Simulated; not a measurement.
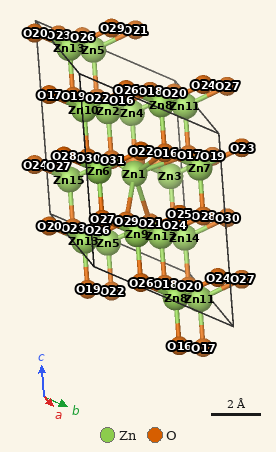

Starting structure of a defect cell of composition Zn$_{15}$O$_{16}$ (started half-way along a vacancy jump, in the symmetry of that start). The picture is a ball-and-stick view of the cell of the calculation (origin shifted), seen slightly off an axis.

Level of theory: DFT PBE, scalar-relativistic, plane waves, PAW.

Input
```yaml
crystal:
  lattice:
    - [-4.6186772044, 4.6186772044, -4.6186772044]
    - [-4.6186772044, -4.6186772044, 4.6186772044]
    - [4.6186772044, 4.6186772044, 4.6186772044]
  atoms:
    - { symbol: Zn, position: [0.625, -0.125, 0.5] }
    - { symbol: Zn, position: [0.5, 0.75, 0.75] }
    - { symbol: Zn, position: [0.25, 0.25, 0.5] }
    - { symbol: Zn, position: [0.25, 0.0, 0.75] }
    - { symbol: Zn, position: [0.25, 0.75, 0.0] }
    - { symbol: Zn, position: [0.0, 0.5, 0.5] }
    - { symbol: Zn, position: [0.0, 0.25, 0.75] }
    - { symbol: Zn, position: [0.0, 0.0, 0.0] }
    - { symbol: Zn, position: [0.0, 0.75, 0.25] }
    - { symbol: Zn, position: [0.75, 0.5, 0.75] }
    - { symbol: Zn, position: [0.75, 0.25, 0.0] }
    - { symbol: Zn, position: [0.75, 0.0, 0.25] }
    - { symbol: Zn, position: [0.5, 0.5, 0.0] }
    - { symbol: Zn, position: [0.5, 0.25, 0.25] }
    - { symbol: Zn, position: [0.25, 0.5, 0.25] }
    - { symbol: O, position: [0.0, 0.0, 0.75] }
    - { symbol: O, position: [0.75, 0.25, 0.75] }
    - { symbol: O, position: [0.75, 0.0, 0.0] }
    - { symbol: O, position: [0.5, 0.5, 0.75] }
    - { symbol: O, position: [0.5, 0.25, 0.0] }
    - { symbol: O, position: [0.5, 0.0, 0.25] }
    - { symbol: O, position: [0.25, 0.75, 0.75] }
    - { symbol: O, position: [0.25, 0.5, 0.0] }
    - { symbol: O, position: [0.25, 0.25, 0.25] }
    - { symbol: O, position: [0.25, 0.0, 0.5] }
    - { symbol: O, position: [0.0, 0.75, 0.0] }
    - { symbol: O, position: [0.0, 0.5, 0.25] }
    - { symbol: O, position: [0.0, 0.25, 0.5] }
    - { symbol: O, position: [0.75, 0.75, 0.25] }
    - { symbol: O, position: [0.75, 0.5, 0.5] }
    - { symbol: O, position: [0.5, 0.75, 0.5] }
basis:
  ecutwfc: 420
kpoints:
  mp_grid: { grid: [4, 4, 4] }
hamiltonian:
  xc: pbe
scf:
  occupations: { method: gaussian, width: 0.05 }
output:
  forces: true
  stress: true
  eigenvalues: true
  write_density: true
  write_potential: true
  elf: true
  volumetric_format: npy
relax:
  adjacent_minimum: "off"
  f_tol: 0.02
  max_steps: 60
  escape_saddle: false
```

Command:
```bash
dft run input.yaml --threads 4 --pin off --max-ram 2560MiB --backend cpu --events-out ev --progress --plain --runs-dir out
```

Predict the outcome.

Answer. Zn1 moves most: 0.43 Å along [1 1 0]. Largest moves by element: Zn 0.43 Å, O 0.29 Å. The cell doesn't change. Near-neighbour distances that change, for instance: Zn1–O31 1.155 → 1.875 Å, Zn1–O16 2.582 → 2.291 Å, Zn15–O31 2.000 → 1.914 Å, Zn3–O25 2.000 → 1.922 Å. Bond angles that change, for instance: O21–Zn12–O29 109.5° → 95.7°, O17–Zn11–O20 109.5° → 119.6°, Zn2–O31–Zn15 109.5° → 119.0°. The energy falls by 16.647 eV per cell of the calculation in 5 geometry steps. The largest force component goes from 86 to 0.0033 eV/Å. Cost: 3.6 min on 4 threads of Intel(R) Xeon(R) Processor @ 2.30GHz, on a shared host, peak memory 2 GiB.

History of the run:

| step | E − E(0), meV/atom | largest force component, eV/Å |
| --- | --- | --- |
| 0 | 0.00 | 85.6395 |
| 1 | -438.66 | 19.4892 |
| 2 | -502.13 | 8.9039 |
| 3 | -536.70 | 0.3608 |
| 4 | -537.00 | 0.0359 |
| 5 | -537.01 | 0.0033 |

The end point in the same view:

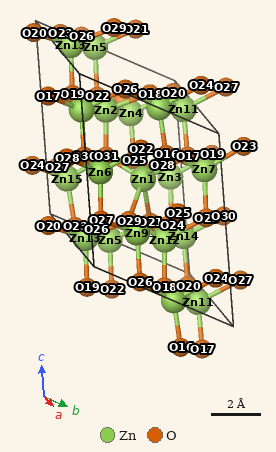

Limits of the set-up: the periodic images lie only 8.0 Å apart, so the values are limited by the cell's size.
